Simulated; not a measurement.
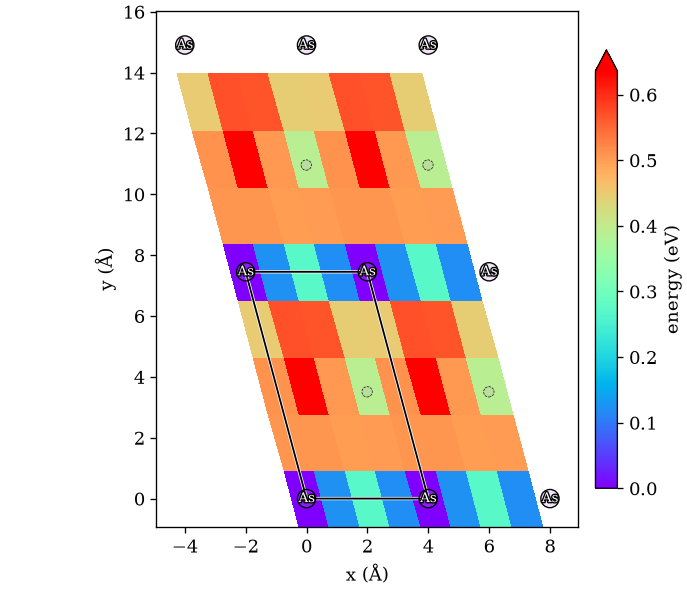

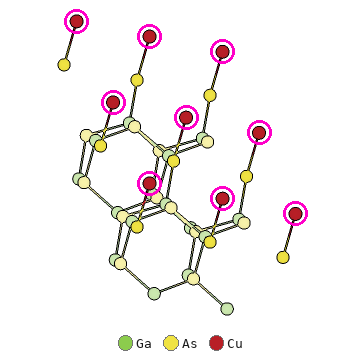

Energy landscape of Cu on a GaAs(101) slab cut from the P6_3mc phase, its upper half relaxed before the scan (8 atoms of substrate and one adsorbate in a 1 × 1 cell). Cu is moved over the surface cell at a fixed height above a rigid substrate; the origin of the map has the adsorbate above As8; the height is held at 2.80 Å. Places are given modulo a cell vector. The map is drawn in real space over the plane of the surface. The grid has 4 × 4 points. Energies are in eV, from the lowest grid point. Energies and slopes of some neighbouring points disagree (a jump in structure or state, or too coarse a mesh). The magnetic moment jumps between some neighbouring points. With one adsorbate in each 1 × 1 cell, its nearest image is 4.0 Å away, so neighbouring adsorbates interact. At a fixed height the lowest place need not be the adsorption site. All numbers below come from DFT PBE+D3(BJ), scalar-relativistic, plane waves, PAW. Settings: cutoff 420 eV, k-mesh 7×4×1, gaussian smearing 0.05 eV, spin-polarised.

In the figure: one coloured cell a grid point, labelled circles for the atoms of the top layer and small ones for the second layer, the outline of one cell of the 2 × 2 shown, one colour for all values above the top of the scale. The second picture is the structure at the lowest point; rings mark the moved atoms.

Q: Summarise what can be read from the map.

A: The lowest grid point is at the top site over a surface As atom, (0/4, 0/4) of the cell vectors. The highest grid point, (1/4, 2/4) of the cell vectors [nearest 2 As at 3.87 Å], lies 0.636 eV above the lowest. At the lowest point the adsorbate has 1 As at 2.80 Å as nearest neighbours, at the highest 2 As at 3.87 Å.

Time for the 16 points that were run: 39 min on 4 threads of Arm Neoverse V1 (shared host).

PAW datasets: the set soft_1.
